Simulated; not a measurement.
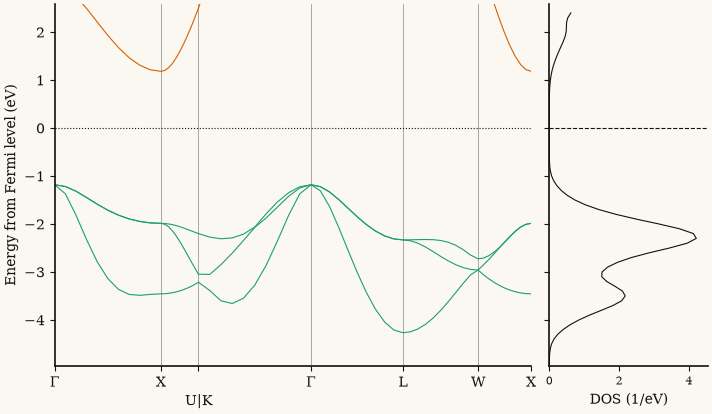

Band structure and density of states. Energies are counted from the Fermi level. The DOS curve is built from the levels of the k mesh with Gaussians 0.55 eV wide, which also blur the band edges; ripples of that width can come from the mesh.

Q: Which of these calculations gave it?
A. NiAs-type TiAs, space group P6_3/mmc, 4 atoms in the cell (a = 3.680 Å, c = 6.024 Å (hexagonal axes)); r2SCAN
B. rocksalt CaS, space group Fm-3m (No. 225), 2 atoms in the primitive cell, relaxed with r2SCAN (cubic a = 5.696 Å); PBE
C. zincblende NiO, space group F-43m (No. 216), 2 atoms in the primitive cell (cubic a = 4.481 Å); PBEsol

A: B. A semiconductor. The gap along this path is 2.36 eV and indirect, from the valence-band top at Γ to the conduction-band bottom at X; the smallest direct gap is 3.17 eV, at X. Three bands meet at the valence-band top at Γ: it is triply degenerate (spin aside). A face-centred cubic lattice: the path Γ–X–U|K–Γ–L–W–X runs through the special points of its Brillouin zone.

Level of theory: PBE, built-in PAW set, no spin polarisation, no spin-orbit coupling, 8×8×8 k mesh, 420 eV cutoff.

LDA, GGA and most meta-GGA functionals understate gaps.

Cost: 3 timed runs behind this (inputs of 2 to 4 atoms) took 1.3 to 14 s of wall time each, on 2 threads of Arm Neoverse V1 or Arm Neoverse V2. Among them: PBE band structure, 1.3 s; PBEsol band structure, 3.6 s. Each time covers all that its run computed. The hosts were shared, so the times are rough. The program was a development build.
